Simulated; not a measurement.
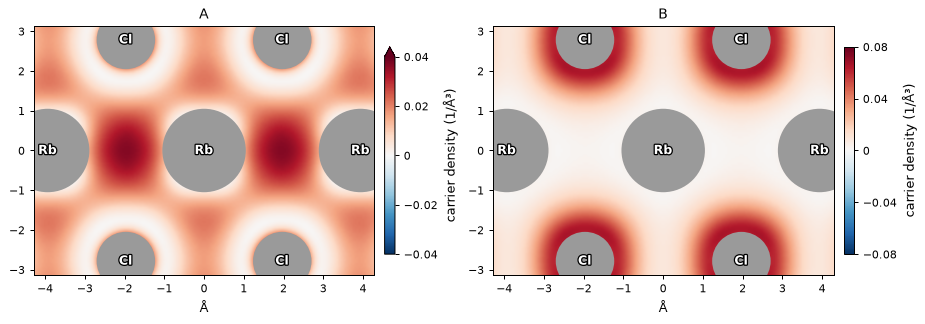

RbCl, doped once with holes and once with electrons (0.25 e in the calculation's cell of 2 atoms, uniform background, atoms fixed). Each panel shows the carrier's density (positive where it sits) on the (011̄) plane of the conventional cell; grey discs cover the cores. Cores are masked to 1.0 Å (Rb) and 0.7 Å (Cl). This is very heavy doping.

Space group Pm-3m. The cell comes from a database of computed structures, not from a measurement.

Method: DFT PBE, scalar-relativistic, plane waves, PAW.

**Tell the hole from the electron.**

A is the electron: outside the cores it is densest 2.0 Å from a rubidium nucleus; it divides as Rb about 50 % and Cl about 50 %. B is the hole: outside the cores it is densest 0.8 Å from a chlorine nucleus; it divides as Cl about 85 % and Rb about 15 %. Shares are sums over atomic cells sized by the Bader volumes, which fill 45 % (Rb) and 55 % (Cl) of the cell, so only an excess over these marks a preference; they are shares of the net change, screening included, and the band-edge orbitals themselves can be more concentrated.

Run times: 3 timed runs behind this (inputs of 2 atoms) needed 22 to 25 s of wall time each, on one thread of AMD EPYC 7571. Launch command: `dft run input.yaml --threads 1 --pin off --max-ram 2560MiB --backend cpu --events-out ev --progress --plain --runs-dir out`. The hosts were shared, so the times are rough. The program was a development build.
